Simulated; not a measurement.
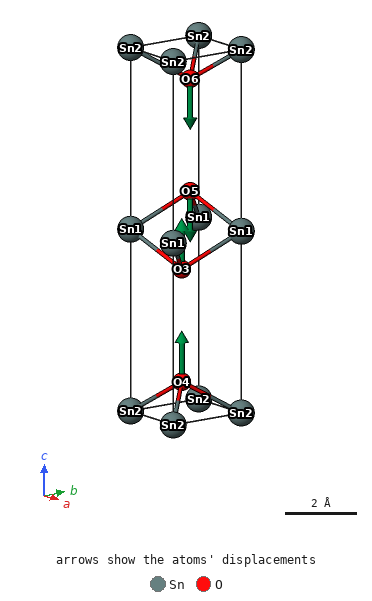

Lattice vibrations of crystalline SnO2, space group P6₃/mmc (No. 194), at the zone centre. The optical levels lie at 17i (×2), 30, 413 (×2), 414 (×2), 459 (×2), 460 (×2), 495, 497, 498, 548 cm⁻¹. One mode is drawn. Displacements are drawn as green arrows; their common scale and sign are arbitrary. A ball-and-stick model of the cell of the calculation, seen slightly off an axis.

Method: DFT LDA, scalar-relativistic, plane waves, PAW. Settings: plane-wave cutoff 420 eV; k-point mesh 12 × 12 × 4; occupations gaussian; smearing width 0.05 eV; no spin polarisation.

Frequencies are those without the non-analytic (LO–TO) term.

To which level does it belong?

The level at 497 cm⁻¹. This is the B₁g mode, optical level 8 of 10, counted from below (1 lower level is imaginary, so the structure is unstable), silent by symmetry (neither infrared- nor Raman-active). The Sn atoms stay at rest; all motion is along c; atoms of one kind move against one another, with no net shift of their sublattice.

Limits of the set-up: without a dispersion correction the spacing of layers or molecules that only dispersion holds together is unreliable.

Cost: the LDA phonon run behind this took 53 s (wall time) on 2 threads of Arm Neoverse V2, with a peak memory of 0.63 GiB. Launch command: `dft run input.yaml --threads 2 --pin off --max-ram 5120MiB --backend cpu --events-out ev --progress --plain --runs-dir out`. The host was shared with other jobs. The program was a development build.
